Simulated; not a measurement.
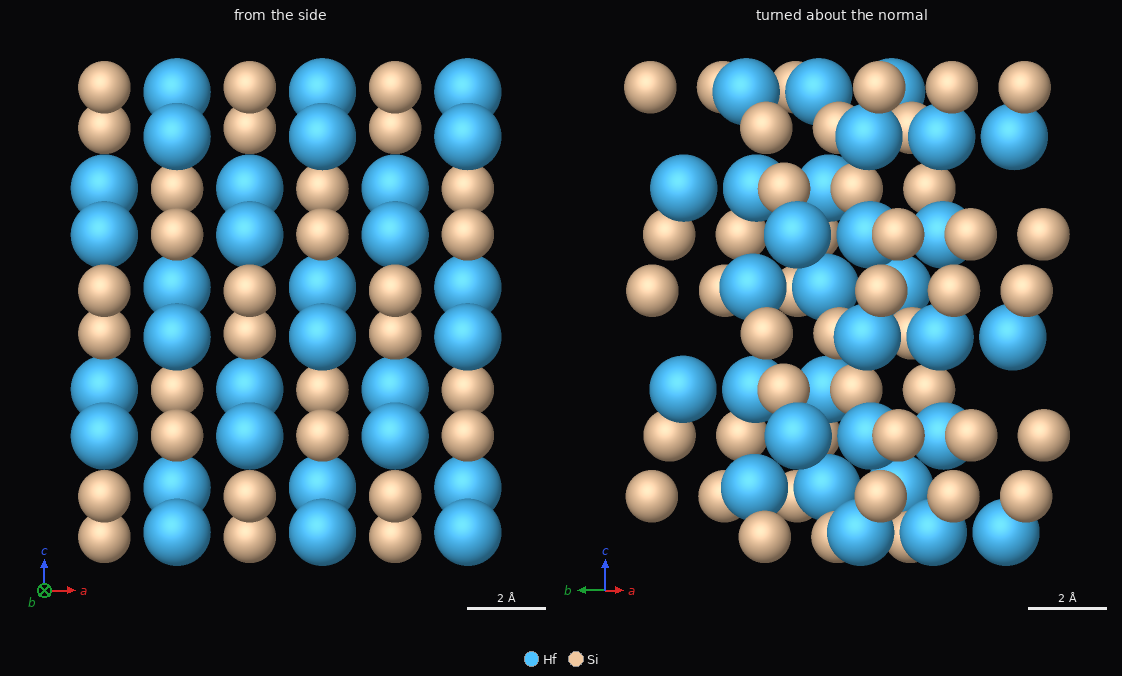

A spheres-only picture of a periodic slab, seen from the side and turned about the normal. The surface normal points up in side views; the vacuum is left out. 3×1 cells are drawn in the plane, with atoms at the edges repeated.

The cell holds 10 Hf, 10 Si. The slab was cut from bulk HfSi (Pnma).

**Name the terminations.**

The top face ends in Hf and Si, the bottom face in Hf and Si. The two faces are alike.

**What height do the atoms span?**

About 12 Å from the lowest to the highest atom.

**Give the sequence of planes from the top.**

Ten planes: HfSi / HfSi / HfSi / HfSi / HfSi / HfSi / HfSi / HfSi / HfSi / HfSi.

**Which lattice plane is parallel to the surface?**

(0 0 1).

All computed values are from DFT r2SCAN, scalar-relativistic, plane waves, PAW. Settings: an energy cutoff of 500 eV, k-mesh 9×5×1, Gaussian smearing of 0.1 eV, no spin polarisation.

**How large is the work function at the top and at the bottom?**

3.72 eV on both faces.

The cell started as a structure as deposited in the Crystallography Open Database, from which, or from its relaxed cell, a slab was cut. The atoms were relaxed in a fixed cell with DFT r2SCAN, scalar-relativistic, plane waves, PAW.

Timing: the r2SCAN relaxation behind this (20 atoms in its input) took 30 min (wall time) on 2 threads of Intel Xeon Platinum 8175M (Skylake/Cascade Lake), with a peak memory of 4.3 GiB. The command was `dft run input.yaml --threads 2 --pin off --max-ram 5120MiB --backend cpu --events-out ev --progress --plain --runs-dir out`. The host was shared, so the time is rough. The program was a development build.
